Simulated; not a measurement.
# Single-point calculation, with input and output: SiO$_{2}$ (part 2 of 2)

The same run, continued: SiO$_{2}$ (slab, 30 atoms in the cell); DFT PBEsol, scalar-relativistic, plane waves, PAW, no spin polarisation; cutoff 420 eV, 5×4×1 k-mesh, Gaussian smearing of 0.05 eV. The structure derives from an entry of the Crystallography Open Database.

### Output, continued
```
--- Forces (eV/Å), atoms counted from 1 ---
  atom   1  O     -0.27570048    -1.11825628     0.68118373
  atom   2  Si    -0.71338560     0.90725665     2.79601356
  atom   3  O      1.31205949    -1.89103474    -0.59454168
  atom   4  O     -1.30896192    -1.39473046    -0.75914265
  atom   5  Si     1.11424341     3.96215076    -1.82614676
  atom   6  O     -0.11284680     0.46763021    -1.34774936
  atom   7  O     -0.07037083    -0.45209154     0.93036953
  atom   8  Si     0.18023820    -0.59380719     0.61367516
  atom   9  O     -0.15947430     0.19051300     0.00620743
  atom  10  O      0.11000267     0.19458698     0.00116156
  atom  11  Si    -0.08236655    -0.31161805    -0.39209306
  atom  12  O      0.00780727    -0.02825280    -0.24765203
  atom  13  O     -0.00019945     0.00537649     0.14624811
  atom  14  Si    -0.00621197    -0.00967293     0.15884461
  atom  15  O      0.00517124     0.00383328    -0.00035362
  atom  16  O      0.00517118    -0.00383187     0.00034865
  atom  17  Si    -0.00621268     0.00966815    -0.15882682
  atom  18  O     -0.00020026    -0.00537388    -0.14626246
  atom  19  O      0.00780625     0.02824983     0.24764475
  atom  20  Si    -0.08236596     0.31162059     0.39210185
  atom  21  O      0.11000606    -0.19459314    -0.00116466
  atom  22  O     -0.15947691    -0.19051987    -0.00620974
  atom  23  Si     0.18023938     0.59381491    -0.61367344
  atom  24  O     -0.07037018     0.45209225    -0.93036609
  atom  25  O     -0.11284801    -0.46763090     1.34774269
  atom  26  Si     1.11421523    -3.96203864     1.82605080
  atom  27  O     -1.30895963     1.39472199     0.75915031
  atom  28  O      1.31206142     1.89103398     0.59454428
  atom  29  Si    -0.71338301    -0.90724271    -2.79597891
  atom  30  O     -0.27567674     1.11813886    -0.68109016
  max |Σ_I F_I| component: 3.56e-5 eV/Å
--- Stress (GPa, compression-positive) ---
        0.380829      -0.000005       0.000003
       -0.000005      -0.561586       0.051954
        0.000003       0.051954      -0.314593
  P = ⅓ Tr σ = -0.1651 GPa (-1.651 kbar)
--- Band table (eV; the first three rows and the last of 11) ---
  k-point 0: bands = ["-23.1427", "-23.0618", "-22.8302", "-22.5654", "-22.3497", "-22.1814", "-22.0033", "-21.7217", "-21.5151", "-21.5137", "-21.3283", "-21.0716", "-21.0701", "-21.0245", "-20.9855", "-20.9794", "-20.9786", "-20.9519", "-17.6341", "-17.6339", "-13.2485", "-12.8912", "-12.3464", "-11.7865", "-11.3760", "-11.1062", "-10.6703", "-10.1094", "-9.6637", "-9.5897", "-9.5775", "-9.5120", "-9.3878", "-9.2732", "-9.1848", "-9.0405", "-9.0361", "-8.8924", "-7.3424", "-7.3202", "-7.0481", "-7.0325", "-6.7338", "-6.7287", "-6.6251", "-6.5314", "-6.3890", "-6.2540", "-6.2259", "-6.1520", "-6.0982", "-6.0590", "-6.0020", "-5.9231", "-5.8128", "-5.7175", "-5.5878", "-5.5825", "-5.4918", "-5.3565", "-5.3483", "-5.2794", "-5.2608", "-5.2186", "-4.9169", "-4.9057", "-4.7166", "-4.6952", "-4.4687", "-4.3181", "-4.2873", "-4.2475", "-4.1380", "-3.9561", "-3.4359", "-3.4300", "-2.0347", "-2.0225", "-1.9497", "-1.9461", "-1.8336", "-1.8301", "2.2168", "3.1569", "3.8125", "3.9748", "4.1904", "4.2204", "4.2644", "4.3945", "4.4490", "4.9026", "5.0265", "5.0298", "5.2407", "5.2916", "5.3106", "5.5518", "5.6595", "5.7335", "5.8106", "5.9531", "6.1233", "6.2351", "6.2960", "6.4879", "6.5094", "6.6018", "6.7585", "6.8955"]
  k-point 1: bands = ["-23.0962", "-23.0344", "-22.8260", "-22.6437", "-22.5832", "-21.9735", "-21.8932", "-21.6999", "-21.5149", "-21.5136", "-21.3607", "-21.1641", "-21.0669", "-21.0239", "-20.9809", "-20.9795", "-20.9726", "-20.9543", "-17.6332", "-17.6331", "-13.0905", "-12.7910", "-12.3587", "-12.0276", "-11.9660", "-10.5674", "-10.4399", "-10.0611", "-9.6688", "-9.5930", "-9.5597", "-9.5553", "-9.3449", "-9.2979", "-9.2015", "-9.1192", "-9.0903", "-8.9760", "-7.3598", "-7.3176", "-7.0774", "-7.0418", "-6.7303", "-6.6607", "-6.5891", "-6.4685", "-6.3459", "-6.2604", "-6.2496", "-6.1514", "-6.1054", "-6.0776", "-6.0329", "-5.9014", "-5.7624", "-5.7095", "-5.6670", "-5.6048", "-5.5486", "-5.4854", "-5.3781", "-5.2101", "-5.1560", "-5.0954", "-4.9942", "-4.8763", "-4.7290", "-4.6246", "-4.5222", "-4.4199", "-4.2929", "-4.2680", "-4.0955", "-3.9825", "-3.4480", "-3.4425", "-2.0225", "-2.0156", "-1.9482", "-1.9451", "-1.8349", "-1.8326", "2.4918", "3.2925", "3.8179", "3.9592", "4.2109", "4.2799", "4.3706", "4.4346", "4.4751", "4.5853", "4.9363", "5.0667", "5.1998", "5.3690", "5.4981", "5.5817", "5.6442", "5.7074", "5.8367", "5.8792", "5.9226", "5.9738", "6.0649", "6.2394", "6.3437", "6.4247", "6.5030", "6.5819"]
  k-point 2: bands = ["-23.0150", "-23.0085", "-22.7985", "-22.7733", "-22.7145", "-21.8838", "-21.7923", "-21.6146", "-21.5141", "-21.5139", "-21.3494", "-21.3388", "-21.0648", "-21.0235", "-20.9808", "-20.9795", "-20.9638", "-20.9590", "-17.6324", "-17.6323", "-12.7003", "-12.6955", "-12.4313", "-12.4098", "-12.3008", "-10.2189", "-10.1868", "-10.0419", "-9.7125", "-9.7078", "-9.5367", "-9.5357", "-9.2719", "-9.2521", "-9.2350", "-9.1906", "-9.1635", "-9.1324", "-7.3710", "-7.3191", "-7.1030", "-7.0524", "-6.6863", "-6.6388", "-6.5446", "-6.3947", "-6.3205", "-6.2914", "-6.1930", "-6.1893", "-6.1265", "-6.0703", "-5.9963", "-5.9172", "-5.8951", "-5.7154", "-5.6612", "-5.6527", "-5.5852", "-5.4660", "-5.3909", "-5.1106", "-5.0906", "-5.0488", "-5.0188", "-4.7926", "-4.7752", "-4.6706", "-4.6140", "-4.4782", "-4.3366", "-4.1811", "-4.0643", "-4.0496", "-3.4600", "-3.4548", "-2.0135", "-2.0113", "-1.9461", "-1.9445", "-1.8345", "-1.8329", "3.1626", "3.2701", "3.4997", "3.8348", "4.1827", "4.4194", "4.4663", "4.4708", "4.5443", "4.5677", "4.7934", "5.1436", "5.2645", "5.3628", "5.4319", "5.5072", "5.6344", "5.6486", "5.7368", "5.7882", "5.8383", "5.9086", "6.0042", "6.1934", "6.1986", "6.2898", "6.2952", "6.4213"]
  k-point 10: bands = ["-22.8445", "-22.7933", "-22.5185", "-22.4816", "-22.3892", "-22.1531", "-22.1021", "-21.9383", "-21.8932", "-21.7239", "-21.4113", "-21.3752", "-21.1027", "-21.0969", "-21.0355", "-21.0294", "-20.9219", "-20.9198", "-17.6175", "-17.6175", "-12.4740", "-12.2326", "-11.8597", "-11.7305", "-11.4690", "-10.8913", "-10.8151", "-10.4644", "-10.4328", "-10.0821", "-9.3757", "-9.3237", "-9.1729", "-9.0735", "-8.9910", "-8.9410", "-8.9026", "-8.8630", "-7.1853", "-7.1682", "-7.0412", "-7.0175", "-6.8284", "-6.6761", "-6.5794", "-6.5620", "-6.4709", "-6.4518", "-6.3063", "-6.2794", "-6.1855", "-6.0987", "-6.0540", "-6.0151", "-5.9429", "-5.8459", "-5.8024", "-5.7591", "-5.6859", "-5.5877", "-5.4472", "-5.3344", "-5.2482", "-5.1222", "-5.0274", "-4.9596", "-4.8611", "-4.7978", "-4.6285", "-4.5496", "-4.4729", "-4.3303", "-4.2418", "-4.1302", "-3.4323", "-3.4272", "-2.0356", "-2.0276", "-1.9265", "-1.9242", "-1.7477", "-1.7444", "3.5115", "3.6552", "3.8478", "4.1913", "4.3437", "4.5827", "4.7042", "5.0343", "5.1081", "5.1926", "5.2631", "5.3455", "5.4324", "5.5982", "5.6636", "5.7843", "5.8813", "5.9035", "6.0148", "6.0959", "6.1350", "6.1890", "6.2548", "6.3391", "6.4212", "6.5839", "6.6276", "6.7156"]
```

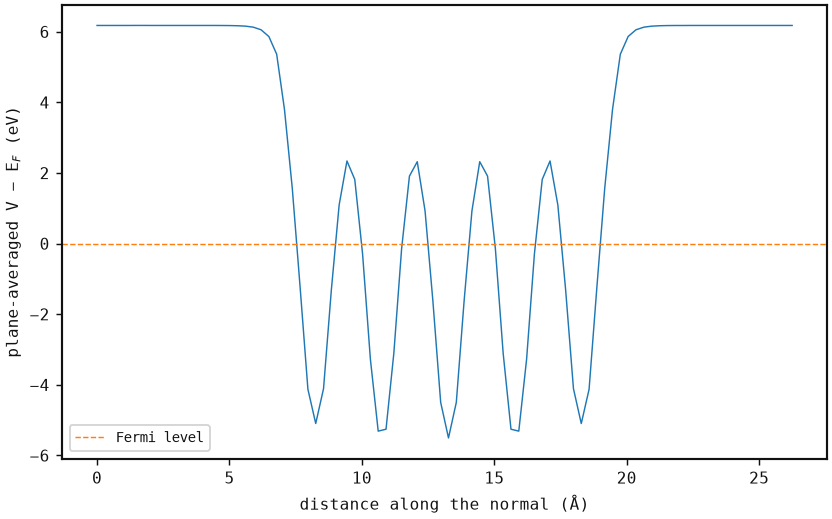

*Plane average of the electrostatic potential energy of an electron across the cell, from the Fermi level.*

The vacuum level lies 6.18 eV above the Fermi level.

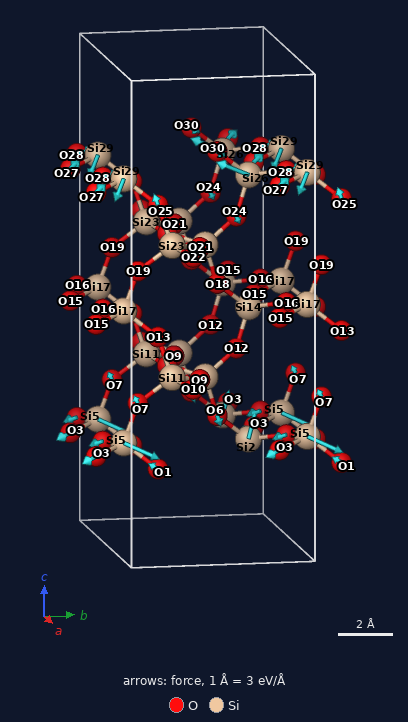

*Forces on the atoms as teal arrows (ball-and-stick view of the 2 × 1 repeat of the cell, with the vacuum cut short, seen slightly off an axis; bonded neighbours outside the cell are drawn too; atoms are numbered from 1 in the order of the input); the smallest are left out.*

The largest act on Si5, Si26 (4.50 eV/Å); Si2, Si29 (3.02 eV/Å); O3, O28 (2.38 eV/Å); O4, O27 (2.06 eV/Å), among others. The geometry is not a stationary point of this energy.

### Results in brief

```tsv
quantity	value
outcome	converged
electrons treated	160
free energy	−17454.0593 eV
vacuum level above the Fermi level, top face	6.18 eV
vacuum level above the Fermi level, bottom face	6.18 eV
Fermi energy	−1.870 eV
gap on the k-point mesh	0.08 eV
work function (upper face)	6.18 eV
largest force (length of the vector)	4.503 eV/Å
wall time	2 min (CPU time 6 min)
peak memory	2.4 GiB
```

Hardware used: 4 threads of AMD EPYC (Zen 3). The host was shared with other jobs. The program was a development build.
